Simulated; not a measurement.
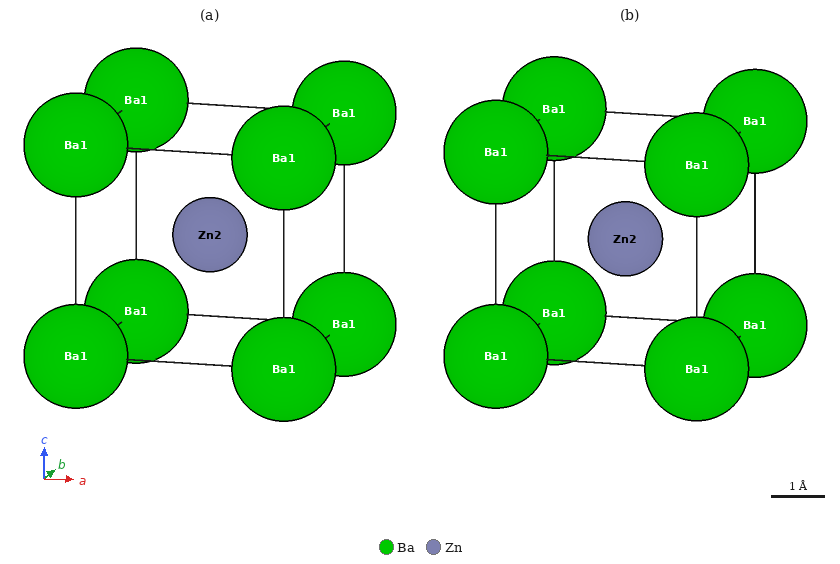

Left: a symmetric starting cell of BaZn (made from another compound by putting Zn in place of Cd). Right: the same structure after one change, at the same scale. The picture is a spheres-only view of the cell of the calculation, seen slightly off an axis.

The calculation used DFT PBE, scalar-relativistic, plane waves, PAW. Set-up: plane-wave cutoff 420 eV; k-point mesh 10 × 10 × 10; occupations gaussian; smearing width 0.1 eV; no spin polarisation.

What distinguishes the right structure from the left one?

Answer. All lengths are scaled by −3.4 % (volume −9.9 %), the atoms keeping their fractional coordinates. No relaxation follows. The starting cell wasn't computed here and needn't be at equilibrium, so pressure and forces aren't due to the change alone.

How do the computed properties respond?

Answer. Near-neighbour distances before and after: Ba–Zn 3.547 → 3.426 Å. The space group stays Pm-3m (No. 221). The pressure is 2.7 GPa (not all of it need come from the change, since the unchanged cell can be under pressure at this level too). All forces vanish by symmetry.

Run time: the PBE single point behind this (2 atoms in its input) needed 2.1 s (wall time) on one thread (processor not recorded). The command was `dft run input.yaml --threads 1 --pin off --max-ram 1331MiB --backend cpu --events-out ev --progress --plain --runs-dir out`. The program was a development build.
